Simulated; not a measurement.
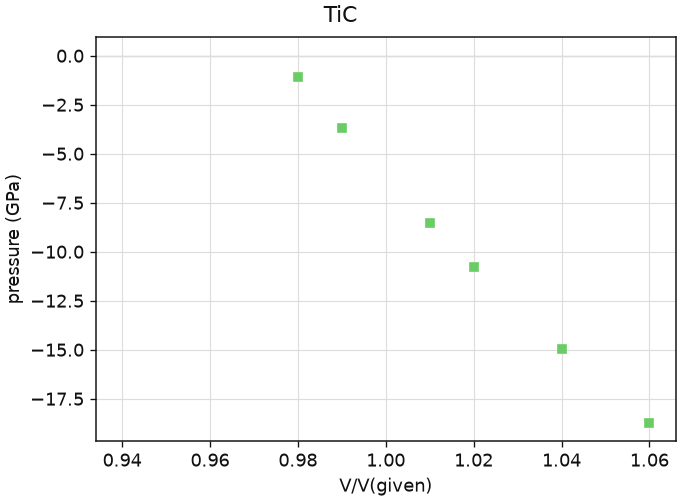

The picture above shows the pressure against V/V(given) for TiC, space group Fm-3m (No. 225).

The given structure:
```yaml
crystal:
  lattice:
    - [0.00000, 2.16400, 2.16400]
    - [2.16400, 0.00000, 2.16400]
    - [2.16400, 2.16400, 0.00000]
  atoms:
    - { symbol: Ti, position: [0.00000, 0.00000, 0.00000] }
    - { symbol: C, position: [0.50000, 0.50000, 0.50000] }
```

Method: periodic Kohn-Sham DFT of a crystal at fixed atoms, scaled to the stated factor times the given cell; pressure positive in compression. Level: PBEsol.

- method: all-electron PAW
- relativity: scalar
- k mesh: 14×14×14
- occupations: Fermi–Dirac
- smearing width: 0.03 eV
- nucleus: Gaussian

V(given) is 10.13 Å³/atom.

The points at V/V(given) 0.94 and 0.96 are left out of the plot. What values does the calculation give there?

| V/V(given) | pressure (GPa) |
| --- | --- |
| 0.94 | 10.8 |
| 0.96 | 4.6 |

Run times: 8 timed runs behind this (inputs of 2 atoms) needed 7.5 to 9.1 s of wall time each (median 8.7 s), on one thread of Arm Neoverse V1. The hosts were shared, and the program was a development build.
